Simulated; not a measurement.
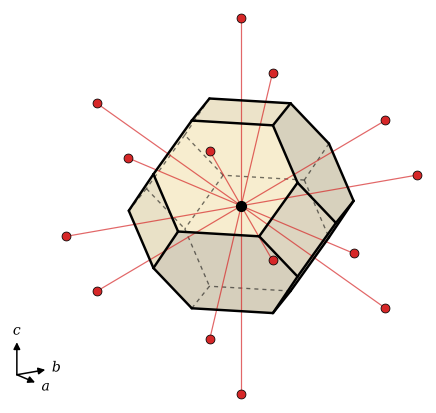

Crystal: Cu, the input geometry of an electronic-structure calculation (not necessarily at equilibrium). The Wigner–Seitz cell of the crystal's lattice, with lines to the lattice points that define its faces. The drawing is computed from the coordinates (standard cell, symmetry found to 0.002 Å).

a = 2.951 Å, b = 2.951 Å, c = 2.759 Å, α = 90.00°, β = 90.00°, γ = 90.00°; lattice centring I.

> Describe the polyhedron.

A truncated octahedron: 14 faces (6 with 4 edges, 8 with 6 edges), 36 edges, 24 vertices. Its volume is that of the primitive cell, 12.0 Å³.

> Which lattice vectors do the faces bisect?

```json
{"example": "1/2 a + 1/2 b + 1/2 c", "length (Å)": "2.50", "faces": "8", "edges of each": "6", "area (Å²)": "2.7"}
{"example": "c", "length (Å)": "2.76", "faces": "2", "edges of each": "4", "area (Å²)": "1.4"}
{"example": "a", "length (Å)": "2.95", "faces": "4", "edges of each": "4", "area (Å²)": "0.9"}
```

The PBE single point behind this (2 atoms in its input) needed 6.2 s (wall time) on one thread of Arm Neoverse V2, with a peak memory of 0.35 GiB. The host was shared, so the time is rough. The program was a development build.
